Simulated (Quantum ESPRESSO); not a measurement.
**Run report: NiPt, projected density-of-states run (part 2 of 3)**

NiPt (R-3m, 2 atoms in the cell); Kohn-Sham DFT of a periodic cell, PBEsol, GBRV 1.5 PBEsol, spin-polarised (Quantum ESPRESSO 7.5); cutoff 612.26 eV, 6×6×6 k-mesh, fermi-dirac of 0.05 eV, collinear spins. The structure derives from a Materials Project entry.

Geometry of the input (Å; fractional positions):
```
1.3536  0.7815  4.2296
-1.3536  0.7815  4.2296
0.0000  -1.5630  4.2296
Pt 0.5000  0.5000  0.5000
Ni 0.0000  0.0000  0.0000
```

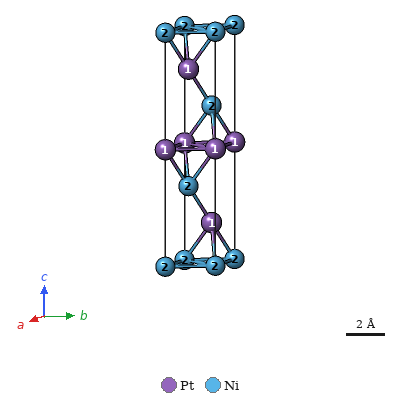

The input geometry (ball-and-stick view of the cell 3 times as large as that of the calculation, set on its symmetry axes, seen slightly off an axis; atoms are numbered from 1 in the order of the input). An atom can appear more than once, as a periodic image.

Log, continued:
```
   -83.6906 -44.2978 -44.2108 -44.1795 -33.5495 -33.3186 -33.2687  13.8247
    14.2694  15.4588  15.8645  16.0885  16.7033  17.9020  18.2727  18.5176
    18.8802  21.3008  24.9059  25.3540  30.8071  31.2632  32.5190  32.7285
    36.4051  41.0868  43.7291  45.2784

          k =-0.2606 0.7524-0.0556 (   919 PWs)   bands (ev):

   -83.6906 -44.2978 -44.2107 -44.1795 -33.5496 -33.3185 -33.2685  13.7191
    14.4754  15.0910  16.0331  16.1479  16.8010  17.7382  18.1029  18.4449
    19.0594  21.2494  25.1785  27.5531  28.8422  30.6333  30.9798  32.9402
    38.1332  41.2699  43.0988  45.8504

          k =-0.2606 0.4514 0.0000 (   933 PWs)   bands (ev):

   -83.6931 -44.3011 -44.1920 -44.1684 -33.4148 -33.2904 -33.2380  12.4769
    14.7066  14.8395  15.1584  16.6545  17.0322  17.5808  17.8625  17.8638
    18.8986  19.1733  25.1749  26.3143  31.2990  32.1335  34.5481  35.6983
    41.1096  41.5859  42.5685  44.9092

          k =-0.5213-0.3009 0.2224 (   931 PWs)   bands (ev):

   -83.6923 -44.3001 -44.2031 -44.1675 -33.4934 -33.2830 -33.2298  12.6143
    13.9184  14.7134  16.5741  16.5869  17.3542  17.7215  18.3971  18.6835
    18.6976  19.3773  22.2318  29.4142  29.5896  31.5291  33.2015  37.3685
    38.7279  41.7963  42.0944  45.2065

          k =-0.5213 1.2038-0.0556 (   922 PWs)   bands (ev):

   -83.6906 -44.2980 -44.2110 -44.1795 -33.5487 -33.3186 -33.2680  13.4126
    13.9608  14.9451  16.0223  16.6101  17.5417  17.7415  18.6442  18.8767
    19.1830  21.0023  23.6059  26.6689  28.3899  29.6624  32.8877  36.1529
    37.8172  40.7628  42.5690  43.3755

          k =-0.5213 0.9028-0.0000 (   922 PWs)   bands (ev):

   -83.6897 -44.2969 -44.2003 -44.2001 -33.4707 -33.4700 -33.2608  14.5018
    14.9949  15.1746  15.3668  15.4810  17.1515  18.0616  18.1686  18.6806
    19.0831  23.5952  24.2670  25.6263  27.8424  29.0333  32.6927  33.3397
    37.0103  39.8167  43.6001  45.8798

          k = 0.7819 0.4514-0.3336 (   916 PWs)   bands (ev):

   -83.6906 -44.2981 -44.2191 -44.1715 -33.6065 -33.2676 -33.2583  12.5913
    13.4091  14.7645  16.3847  17.2321  18.7475  18.9681  19.0929  19.2957
    19.5658  20.0245  21.6009  25.1368  28.6461  31.4082  32.2869  36.8315
    38.7638  40.0332  41.2430  41.9125

          k = 0.0000 0.0000 0.1668 (   938 PWs)   bands (ev):

   -83.6973 -44.3063 -44.1553 -44.1553 -33.3277 -33.1438 -33.1438  10.0937
    13.2820  15.8051  15.8051  17.0429  17.0429  17.0823  18.1811  18.1811
    18.5065  19.1266  19.1266  27.3983  35.0598  38.4382  39.2583  39.2583
    41.7434  41.7434  41.8893  45.6491

          k = 0.0000-0.3009 0.2224 (   932 PWs)   bands (ev):

   -83.6956 -44.3040 -44.1713 -44.1594 -33.3135 -33.2620 -33.1727  11.2416
    13.8912  15.3128  16.2533  16.5663  16.8685  17.3307  17.5038  17.8124
    18.3349  18.6096  20.9750  28.8928  33.5584  37.1028  37.9007  38.3577
    39.3489  40.7445  41.6366  45.1045

          k = 0.0000 1.2038-0.0556 (   920 PWs)   bands (ev):

   -83.6923 -44.2997 -44.2030 -44.1674 -33.4938 -33.2840 -33.2301  12.9683
    13.9561  15.5820  16.0754  16.4305  17.3651  17.4259  17.8850  18.4725
    18.5889  18.9749  22.5556  27.3327  31.7483  34.4152  35.4381  36.3004
    38.1391  38.3184  40.7199  43.1940

          k = 0.0000 0.9028-0.0000 (   904 PWs)   bands (ev):

   -83.6906 -44.2978 -44.2188 -44.1715 -33.6075 -33.2687 -33.2585  12.8036
    13.9204  15.3452  16.6651  16.9576  17.0702  17.6669  18.4211  18.7510
    19.9854  20.9529  22.6932  25.8390  29.4555  31.1724  33.3552  35.8297
    37.4112  37.5294  40.8724  45.7036

          k = 0.0000 0.6019 0.0556 (   926 PWs)   bands (ev):

   -83.6923 -44.3000 -44.2030 -44.1674 -33.4939 -33.2830 -33.2299  12.5834
    14.2483  14.6575  16.2786  16.7663  17.2503  17.3265  18.2108  18.5819
    18.7601  19.1929  24.8285  26.9786  29.6013  31.2173  34.2521  36.5853
    39.7220  39.7709  42.2586  46.2674

          k =-0.2606-0.1505 0.2780 (   932 PWs)   bands (ev):

   -83.6956 -44.3039 -44.1713 -44.1594 -33.3138 -33.2620 -33.1726  11.4208
    13.8382  15.4002  15.8521  16.5736  16.9063  17.1579  17.4815  18.0201
    18.3844  19.1971  20.0013  29.7980  34.7768  36.2282  36.4429  37.8504
    39.2459  41.7493  43.2236  43.2888

          k =-0.2606 1.3543 0.0000 (   923 PWs)   bands (ev):

   -83.6931 -44.3008 -44.1922 -44.1684 -33.4142 -33.2914 -33.2381  13.1246
    14.3295  14.6702  15.3201  16.6860  16.8759  17.6953  18.1688  18.3830
    18.6629  18.8755  21.1768  30.3832  31.7339  32.5615  35.0610  37.9199
    38.6040  40.2609  42.8883  44.0468

          k =-0.2606 1.0533 0.0556 (   922 PWs)   bands (ev):

   -83.6906 -44.2978 -44.2109 -44.1795 -33.5490 -33.3186 -33.2685  13.7183
    13.9583  15.2680  15.9993  16.3786  17.1172  17.6644  18.4464  18.8594
    19.1158  21.5281  23.1468  25.1622  29.6143  32.3152  33.6660  34.4882
    36.4165  40.2461  42.2669  43.9030

          k =-0.2606 0.7524 0.1112 (   917 PWs)   bands (ev):

   -83.6906 -44.2979 -44.2109 -44.1795 -33.5492 -33.3185 -33.2682  13.5358
    14.1805  15.0031  16.0585  16.4095  17.3114  17.5400  18.3653  18.5291
    19.1685  21.1576  24.8984  27.5320  28.5637  29.6212  30.8226  34.4721
    38.9963  40.9842  42.8005  45.5701

          k = 1.0425 0.6019-0.2780 (   935 PWs)   bands (ev):

   -83.6923 -44.2999 -44.2032 -44.1675 -33.4931 -33.2834 -33.2299  12.8390
    13.7160  14.8527  16.6305  16.6536  17.2345  18.0556  18.4337  18.7104
    19.2158  19.3555  20.0376  28.3451  32.0866  33.0962  33.5347  37.1284
    39.0389  40.1646  42.1597  42.7714

          k = 1.0425 0.3009-0.2224 (   923 PWs)   bands (ev):

   -83.6906 -44.2980 -44.2111 -44.1795 -33.5486 -33.3186 -33.2681  13.4733
    13.9012  15.0187  16.0295  16.5957  17.5274  17.7412  18.5059  18.9213
    19.5086  21.4254  22.4197  25.7162  28.6716  31.0270  34.1720  35.9609
    38.6291  39.1921  40.6062  43.4832

          k = 1.0425-0.0000-0.1668 (   918 PWs)   bands (ev):

   -83.6897 -44.2969 -44.2003 -44.2001 -33.4707 -33.4700 -33.2608  14.5049
    14.9901  15.1805  15.3136  15.5386  17.1332  18.0794  18.1313  18.7619
    19.0326  23.6952  24.0115  26.3004  26.8286  30.1630  31.1977  35.1613
    35.6190  41.0135  42.2913  46.7032

          k = 0.7819 0.4514-0.1668 (   913 PWs)   bands (ev):

   -83.6906 -44.2980 -44.2190 -44.1715 -33.6068 -33.2680 -33.2583  12.6654
    13.5490  14.9070  16.5338  17.0962  17.9330  18.6943  18.7486  19.0463
    20.0066  20.4080  21.9078  25.2995  29.1472  31.6676  31.9382  36.4159
    39.3031  39.4301  39.7092  43.2945

          k = 0.0000 0.0000 0.3336 (   944 PWs)   bands (ev):

   -83.6973 -44.3057 -44.1553 -44.1553 -33.3298 -33.1439 -33.1439  10.6697
    13.3862  15.9127  15.9127  16.3617  17.2673  17.3351  17.3351  18.0868
    18.0868  18.6910  18.6910  30.2957  35.3082  37.6935  40.5227  40.5227
    40.5559  41.0654  41.0654  45.4445

          k = 0.0000 1.5047 0.0556 (   935 PWs)   bands (ev):

   -83.6956 -44.3036 -44.1713 -44.1594 -33.3149 -33.2619 -33.1728  11.8685
    13.8260  15.3265  15.7278  16.6672  16.7114  17.5833  17.6322  17.8037
    17.8726  18.5711  19.8107  32.0359  33.5610  37.0035  37.5486  37.8277
    38.7684  41.3561  42.5041  44.2772

          k = 0.0000 1.2038 0.1112 (   924 PWs)   bands (ev):

   -83.6923 -44.2998 -44.2032 -44.1674 -33.4933 -33.2840 -33.2300  13.0516
    13.6887  15.2323  16.3973  16.8667  16.9742  18.0262  18.3533  18.5260
    18.5853  18.9545  20.8454  27.5604  33.8077  33.9105  35.0429  35.6562
    38.8515  40.2448  40.5533  40.8706

          k = 1.3031 0.7524-0.2224 (   933 PWs)   bands (ev):

   -83.6956 -44.3036 -44.1713 -44.1594 -33.3150 -33.2619 -33.1727  12.0158
    13.7682  15.2965  15.5013  16.7496  16.7601  17.3644  17.5047  17.8728
    18.4460  18.8528  19.0935  32.7723  34.1720  36.1715  36.7640  37.1776
    39.5110  41.5737  42.9452  43.7435

          k = 1.3031 0.4514-0.1668 (   928 PWs)   bands (ev):

   -83.6931 -44.3007 -44.1923 -44.1684 -33.4140 -33.2917 -33.2381  13.6911
    13.8230  14.6824  15.2827  16.8432  16.8688  17.8049  17.8860  18.4488
    18.6295  19.5037  19.9708  30.4574  31.4393  35.4543  35.4669  36.3582
    38.1032  41.2017  41.3463  44.3433

          k = 0.0000 0.0000-0.5004 (   948 PWs)   bands (ev):

   -83.6973 -44.3054 -44.1553 -44.1553 -33.3308 -33.1439 -33.1439  11.0494
    13.4675  15.5794  15.9705  15.9705  17.0889  17.5582  17.5582  18.1214
    18.1214  18.3115  18.3115  32.4394  35.4500  35.7089  40.7973  40.7973
    41.1842  41.8919  41.8919  43.5198

 ------ SPIN DOWN ----------

          k = 0.0000 0.0000 0.0000 (   935 PWs)   bands (ev):

   -82.5548 -43.1924 -43.0554 -43.0554 -33.1204 -32.9999 -32.9999   9.8669
    13.3690  15.9190  15.9190  17.5128  17.5128  17.9319  18.9469  18.9469
    19.5956  19.9881  19.9881  26.1782  34.9298  38.0270  38.9034  38.9034
    42.3694  42.3694  44.0175  44.6281

          k = 0.0000-0.3009 0.0556 (   927 PWs)   bands (ev):

   -82.5531 -43.1900 -43.0722 -43.0596 -33.1188 -33.1060 -33.0289  10.8703
    14.0031  15.4686  16.3931  16.6664  17.5843  18.0530  18.3012  18.7397
    19.0769  19.7757  22.6796  26.4909  34.0454  36.6042  37.8111  37.8549
    38.8983  41.0898  43.1083  46.1027

          k = 0.0000-0.6019 0.1112 (   916 PWs)   bands (ev):

   -82.5495 -43.1851 -43.1058 -43.0681 -33.3519 -33.0866 -33.0771  12.7881
    14.3870  15.0989  16.3832  17.5181  17.5708  17.9602  18.4180  19.2910
    19.4240  19.5572  24.7210  27.5411  29.2502  32.9667  36.1206  36.3693
    37.6173  39.7985  40.8390  46.4750

          k = 0.0000 0.9028-0.1668 (   902 PWs)   bands (ev):

   -82.5477 -43.1827 -43.1226 -43.0724 -33.4661 -33.1152 -33.0626  12.9423
    14.2828  16.1784  16.5121  17.2887  17.6049  17.9801  18.7714  19.7213
    20.1152  21.5973  23.1888  26.7394  28.6218  32.0731  35.0990  35.4695
    35.7879  36.5786  41.5542  46.7976

          k =-0.2606-0.1505 0.1112 (   928 PWs)   bands (ev):

   -82.5531 -43.1899 -43.0722 -43.0597 -33.1188 -33.1062 -33.0289  10.9398
    13.9811  15.5035  16.3149  16.6721  17.5146  17.9811  18.2797  18.9065
    18.9546  20.0210  22.1060  27.0621  34.7308  36.1302  36.8760  38.0814
    38.6496  42.3310  42.8812  45.5668

          k =-0.2606-0.4514 0.1668 (   928 PWs)   bands (ev):

   -82.5504 -43.1864 -43.0944 -43.0692 -33.2720 -33.0946 -33.0843  12.6801
    14.7698  14.8584  15.4607  17.0382  17.6922  18.2667  18.5121  18.7674
    19.5137  19.7007  23.4088  28.9905  30.9115  32.6539  34.3750  36.6877
    40.4189  41.4983  42.0181  45.5048

          k =-0.2606 1.0533-0.1112 (   917 PWs)   bands (ev):

   -82.5477 -43.1828 -43.1142 -43.0810 -33.4075 -33.1755 -33.0622  13.8963
    14.3934  15.6951  16.1292  16.3778  17.4435  18.5398  18.9568  19.2801
    19.7307  21.5392  25.0666  25.5872  30.9121  31.3993  32.6284  32.8532
    36.4792  41.1659  43.7717  45.2808

          k =-0.2606 0.7524-0.0556 (   919 PWs)   bands (ev):

   -82.5477 -43.1829 -43.1141 -43.0810 -33.4076 -33.1754 -33.0620  13.8002
    14.6081  15.2562  16.2863  16.4496  17.6005  18.4063  18.7634  19.1991
    19.9465  21.4703  25.3644  27.6975  28.9900  30.7514  31.1177  33.0589
    38.1843  41.3580  43.1409  45.8667

          k =-0.2606 0.4514 0.0000 (   933 PWs)   bands (ev):

   -82.5504 -43.1865 -43.0943 -43.0692 -33.2722 -33.0946 -33.0840  12.4988
    14.8274  15.0052  15.3042  17.0451  17.8936  18.1440  18.4926  18.5540
    19.5545  19.8623  25.3772  26.4984  31.4352  32.2561  34.6093  35.8020
    41.1625  41.6046  42.5689  44.9807

          k =-0.5213-0.3009 0.2224 (   931 PWs)   bands (ev):

   -82.5495 -43.1854 -43.1061 -43.0682 -33.3511 -33.0864 -33.0765  12.6987
    14.0447  14.9560  16.7500  17.0199  18.0529  18.3702  18.7645  19.3549
    19.4243  20.1105  22.5243  29.5843  29.6919  31.6394  33.2651  37.3741
    38.8221  41.8703  42.1980  45.2612

          k =-0.5213 1.2038-0.0556 (   922 PWs)   bands (ev):

   -82.5477 -43.1831 -43.1145 -43.0810 -33.4067 -33.1755 -33.0614  13.5454
    14.1010  15.2945  16.3311  16.7293  18.2329  18.4503  19.3288  19.6724
    19.9885  21.2047  23.8183  26.8485  28.5212  29.8076  32.9533  36.2055
    37.8548  40.8316  42.6346  43.4668

          k =-0.5213 0.9028-0.0000 (   922 PWs)   bands (ev):

   -82.5469 -43.1819 -43.1031 -43.1028 -33.3283 -33.3276 -33.0542  14.7091
    15.1754  15.3071  15.5807  15.7295  17.9725  18.7214  18.8425  19.4981
    19.8156  23.7812  24.4847  25.8260  27.9829  29.1765  32.7796  33.4523
    37.0883  39.8680  43.6037  45.9495

          k = 0.7819 0.4514-0.3336 (   916 PWs)   bands (ev):

   -82.5477 -43.1833 -43.1231 -43.0725 -33.4647 -33.1149 -33.0610  12.7042
    13.5586  15.1751  16.8042  17.9168  19.0659  19.6710  19.8269  19.9137
    20.2390  20.3073  21.5988  25.4032  28.8558  31.4394  32.3255  36.7825
    38.9095  40.0815  41.3577  41.9533

          k = 0.0000 0.0000 0.1668 (   938 PWs)   bands (ev):

   -82.5548 -43.1921 -43.0554 -43.0554 -33.1215 -33.0000 -33.0000  10.1023
    13.3979  15.9584  15.9584  17.6397  17.6397  17.7124  18.6614  18.8913
    18.8913  19.8036  19.8036  27.6246  35.0546  38.3969  39.3723  39.3723
    41.7832  41.7832  41.8227  45.6994

          k = 0.0000-0.3009 0.2224 (   932 PWs)   bands (ev):

   -82.5531 -43.1896 -43.0723 -43.0596 -33.1188 -33.1073 -33.0290  11.2524
    14.0000  15.4661  16.4094  16.7452  17.4922  17.8238  18.3292  18.5307
    19.1344  19.2809  21.4207  29.0663  33.6786  37.1406  37.9449  38.4702
    39.3470  40.8299  41.6545  45.2119

          k = 0.0000 1.2038-0.0556 (   920 PWs)   bands (ev):

   -82.5495 -43.1850 -43.1059 -43.0681 -33.3516 -33.0866 -33.0776  13.0188
    14.0672  15.7395  16.3226  17.1096  17.6852  18.0511  18.5212  19.1940
    19.2661  19.5351  22.9178  27.5054  31.8865  34.5008  35.5262  36.3793
    38.2500  38.4141  40.7443  43.2705

          k = 0.0000 0.9028-0.0000 (   904 PWs)   bands (ev):

   -82.5477 -43.1828 -43.1227 -43.0724 -33.4657 -33.1151 -33.0622  12.8881
    14.0506  15.6576  17.1359  17.3090  17.6909  18.3145  19.1621  19.7198
    20.1346  21.4293  22.8178  26.0884  29.5238  31.3327  33.4225  35.9298
    37.5389  37.6085  40.8877  45.7881

          k = 0.0000 0.6019 0.0556 (   926 PWs)   bands (ev):

   -82.5495 -43.1853 -43.1059 -43.0682 -33.3516 -33.0864 -33.0765  12.6444
    14.3776  14.7998  16.5557  17.2032  17.9719  18.0488  18.6015  19.2746
    19.4226  19.8970  25.0541  27.1094  29.7582  31.3329  34.3289  36.6659
    39.7384  39.8574  42.3500  46.3109

          k =-0.2606-0.1505 0.2780 (   932 PWs)   bands (ev):

   -82.5531 -43.1895 -43.0723 -43.0597 -33.1187 -33.1077 -33.0289  11.4375
    13.9376  15.5319  16.0562  16.7760  17.4968  17.6064  18.3172  18.8137
    19.1226  19.9024  20.4326  29.9484  34.8863  36.2514  36.5497  37.9483
    39.2711  41.7631  43.2801  43.3927

          k =-0.2606 1.3543 0.0000 (   923 PWs)   bands (ev):

   -82.5504 -43.1861 -43.0945 -43.0692 -33.2716 -33.0947 -33.0850  13.1737
    14.4258  14.7942  15.6078  17.0869  17.4628  18.3798  18.6188  19.1135
    19.3270  19.5436  21.6237  30.5094  31.8647  32.6895  35.1474  37.9838
    38.6375  40.3277  42.9555  44.1393

          k =-0.2606 1.0533 0.0556 (   922 PWs)   bands (ev):

   -82.5477 -43.1829 -43.1144 -43.0810 -33.4069 -33.1755 -33.0620  13.8349
    14.0795  15.6554  16.2438  16.5639  17.7541  18.4296  19.1030  19.6749
    19.8386  21.7533  23.3778  25.3865  29.7344  32.4224  33.7509  34.6001
    36.4849  40.2975  42.3075  43.9887

          k =-0.2606 0.7524 0.1112 (   917 PWs)   bands (ev):

   -82.5477 -43.1830 -43.1143 -43.0810 -33.4072 -33.1754 -33.0616  13.6466
    14.3296  15.2398  16.3481  16.6074  18.0398  18.2575  19.0078  19.2955
    20.0725  21.3529  25.0886  27.6923  28.7363  29.7221  30.9298  34.5679
    39.0005  41.0743  42.8818  45.6616

          k = 1.0425 0.6019-0.2780 (   935 PWs)   bands (ev):

   -82.5495 -43.1852 -43.1062 -43.0682 -33.3508 -33.0864 -33.0770  12.9357
    13.8315  15.1935  16.7546  17.0873  17.8907  18.6003  18.8294  19.3587
    19.9368  20.0906  20.4191  28.5248  32.2205  33.1615  33.5973  37.1733
    39.1005  40.2676  42.2194  42.8306

          k = 1.0425 0.3009-0.2224 (   923 PWs)   bands (ev):

   -82.5477 -43.1831 -43.1145 -43.0810 -33.4065 -33.1755 -33.0616  13.6135
    14.0286  15.4190  16.3041  16.7376  18.1782  18.4804  19.2057  19.7834
    20.1283  21.7119  22.6178  25.9297  28.7800  31.1675  34.2345  36.0168
    38.6716  39.2422  40.6951  43.5754

          k = 1.0425-0.0000-0.1668 (   918 PWs)   bands (ev):

   -82.5469 -43.1819 -43.1031 -43.1028 -33.3283 -33.3276 -33.0542  14.7097
    15.1731  15.3232  15.5320  15.7672  17.9636  18.7466  18.7982  19.6007
    19.7390  23.8832  24.2269  26.5113  26.9750  30.2620  31.3351  35.2443
    35.7028  41.0613  42.3232  46.7467

          k = 0.7819 0.4514-0.1668 (   913 PWs)   bands (ev):

   -82.5477 -43.1831 -43.1230 -43.0725 -33.4650 -33.1150 -33.0614  12.7695
    13.6964  15.2919  16.9423  17.7246  18.3521  19.3596  19.6320  19.7812
    20.2112  20.7715  22.0644  25.5572  29.3270  31.7273  31.9822  36.4482
    39.3647  39.5042  39.8086  43.3684

          k = 0.0000 0.0000 0.3336 (   944 PWs)   bands (ev):

   -82.5548 -43.1913 -43.0554 -43.0554 -33.1238 -33.0001 -33.0001  10.6842
    13.4553  16.0407  16.0407  16.5041  17.9821  17.9963  17.9963  18.7537
    18.7537  19.3579  19.3579  30.4720  35.3234  37.7568  40.4348  40.6614
    40.6614  41.1428  41.1428  45.4874

          k = 0.0000 1.5047 0.0556 (   935 PWs)   bands (ev):

   -82.5531 -43.1891 -43.0723 -43.0596 -33.1186 -33.1088 -33.0291  11.8898
    13.8752  15.4799  15.9320  16.8459  17.1644  18.0243  18.3431  18.5853
    18.8352  19.2170  20.3937  32.1685  33.6984  37.0452  37.6578  37.9127
    38.8022  41.4124  42.6199  44.3361

          k = 0.0000 1.2038 0.1112 (   924 PWs)   bands (ev):

   -82.5495 -43.1850 -43.1061 -43.0682 -33.3510 -33.0865 -33.0776  13.1323
    13.8033  15.5940  16.5638  17.3651  17.4276  18.4521  18.7903  19.2990
    19.3415  19.5553  21.3463  27.7451  33.9305  33.9879  35.1102  35.7532
    38.9493  40.2661  40.6367  40.9434

          k = 1.3031 0.7524-0.2224 (   933 PWs)   bands (ev):

   -82.5531 -43.1890 -43.0723 -43.0596 -33.1186 -33.1090 -33.0290  12.0438
    13.7996  15.4606  15.7227  16.8739  17.2464  17.8332  18.3001  18.7422
    19.2331  19.5285  19.6286  32.9084  34.2699  36.2625  36.8762  37.2420
    39.5795  41.6748  42.9155  43.8215

          k = 1.3031 0.4514-0.1668 (   928 PWs)   bands (ev):

   -82.5504 -43.1860 -43.0946 -43.0692 -33.2714 -33.0947 -33.0854  13.7531
    13.9135  14.8005  15.6194  17.1868  17.3856  18.3891  18.7767  18.7797
    19.3235  20.2298  20.4655  30.5954  31.5753  35.5559  35.5680  36.4188
    38.1616  41.2635  41.3952  44.4180

          k = 0.0000 0.0000-0.5004 (   948 PWs)   bands (ev):

   -82.5548 -43.1910 -43.0554 -43.0554 -33.1249 -33.0001 -33.0001  11.0729
    13.4812  15.7143  16.0836  16.0836  17.8645  18.4572  18.4572  18.4806
    18.4806  19.0562  19.0562  32.6053  35.4739  35.7729  40.8959  40.8959
    41.0863  42.0553  42.0553  43.6312

     the Fermi energy is    19.6319 ev

!    total energy              =    -553.65271151 Ry
     estimated scf accuracy    <          3.2E-11 Ry
     smearing contrib. (-TS)   =      -0.00150463 Ry
     internal energy E=F+TS    =    -553.65120687 Ry

     The total energy is F=E-TS. E is the sum of the following terms:
     one-electron contribution =    -230.51524483 Ry
     hartree contribution      =     140.86890371 Ry
     xc contribution           =     -91.84443776 Ry
     ewald contribution        =    -372.16042798 Ry

     total magnetization       =     1.01 Bohr mag/cell
     absolute magnetization    =     1.14 Bohr mag/cell

     convergence has been achieved in  16 iterations

     negative rho (up, down):  8.747E-02 8.566E-02

     Forces acting on atoms (cartesian axes, Ry/au):

     atom    1 type  1   force =     0.00000000    0.00000000    0.00000000
     atom    2 type  2   force =    -0.00000000   -0.00000000   -0.00000000

     Total force =     0.000000     Total SCF correction =     0.000000

     Computing stress (Cartesian axis) and pressure

     negative rho (up, down):  8.747E-02 8.566E-02
          total   stress  (Ry/bohr**3)                   (kbar)     P=      -84.93
  -0.00062233   0.00000000   0.00000000          -91.55        0.00        0.00
   0.00000000  -0.00062233  -0.00000000            0.00      -91.55       -0.00
   0.00000000  -0.00000000  -0.00048733            0.00       -0.00      -71.69

=------------------------------------------------------------------------------=
   JOB DONE.
=------------------------------------------------------------------------------=
```

The Quantum ESPRESSO run behind this (2 atoms in its input) took 2.1 min of wall time on 2 MPI ranks of Arm Neoverse V1. The host was shared with other jobs.
